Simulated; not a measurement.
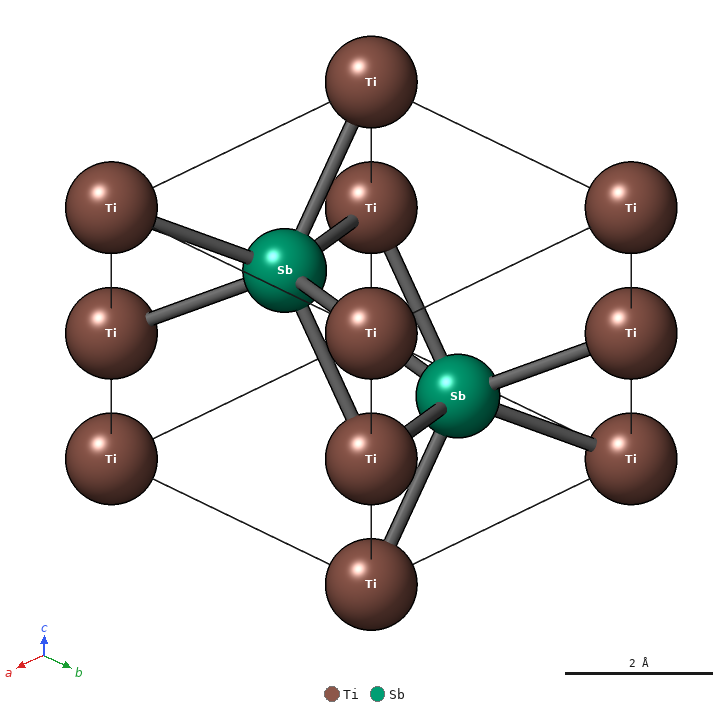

Drawn in the ball-and-stick manner and seen along [111]. Thin lines show the conventional unit cell, with boundary atoms drawn in all their periodic places.

Cell parameters: a = 4.10 Å, b = 4.10 Å, c = 6.28 Å, α = 90.00°, β = 90.00°, γ = 120.00°.

Bonds shown: Sb–Ti up to 3.58 Å (cut-off distances).

The composition is TiSb.

Q: How many neighbours does Sb have, and of what kind?

A: Six Ti in a distorted trigonal prismatic arrangement at about 2.8 Å. Some metal-metal contacts may not be counted.

Q: What extended units do the bonds make?

A: The bonds build a three-dimensional framework.

The structure was taken from a structure as deposited in the Crystallography Open Database. Earlier steps of the study, as a rule a relaxation of our own, may have changed the cell and positions, so they can lie some per cent off the listed ones. The program was used for an electronic-structure calculation on it.

At this level of theory the run's own cell isn't at rest (stretched, at -8 GPa), so its distances can differ from those at equilibrium, the more so the softer the solid.

Time and hardware: the run behind this (4 atoms in its input) took 2.6 min of wall time on one thread of Arm Neoverse V1, with a peak memory of 0.71 GiB. Command: `dft run input.yaml --threads 1 --pin off --max-ram 4096MiB --backend cpu --events-out ev --progress --plain --runs-dir out`. The host was shared with other jobs. The program was a development build.
